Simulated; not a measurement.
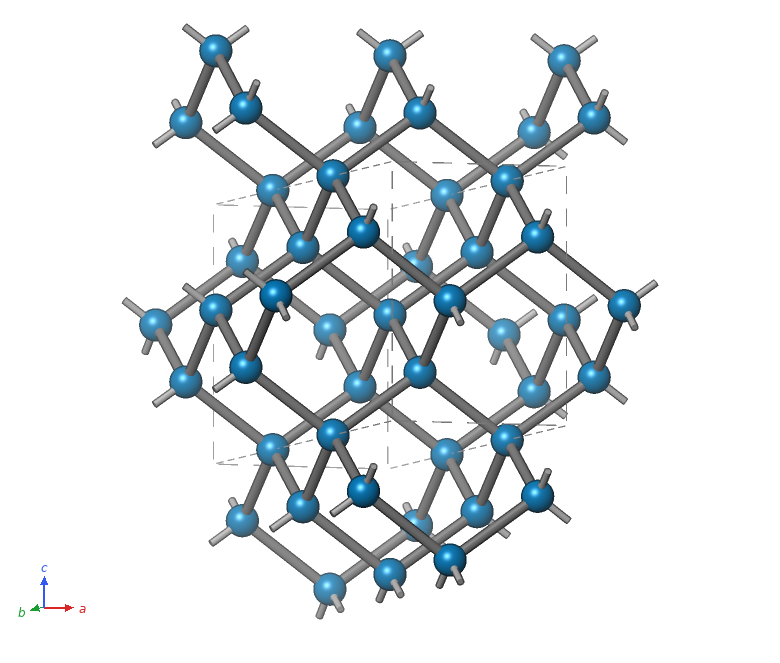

A cut-out of a periodic net derived from a crystal structure. Nodes are coloured by topological kind. Short stubs are edges that leave the cut-out.

> Describe the net.

A uninodal 4-connected, three-periodic net. It is the dia net, known from diamond, zinc blende and cristobalite.

> Give point symbol and coordination sequence.

6⁶, sequence 4, 12, 24, 42, 64.

Where the net comes from. AlGa₅N₆ (space group Pmm2, No. 25). Coordinates: the end point of a relaxation with DFT PBE, scalar-relativistic, plane waves, PAW. Bonds are taken as Al–N below 2.2 Å and Ga–N below 2.2 Å; no other contact counts. The graph is simplified in the usual way: terminal and isolated atoms are pruned, two-connected atoms become edges. Al, N and Ga are 4-connected nodes.

Run time: a run of the PBE cell relaxation behind this (12 atoms in its input) took 40 s (wall time) on 4 threads of Intel Xeon 6975P-C (Granite Rapids), with a peak memory of 0.8 GiB. The host was shared, so the time is rough. The program was a development build.
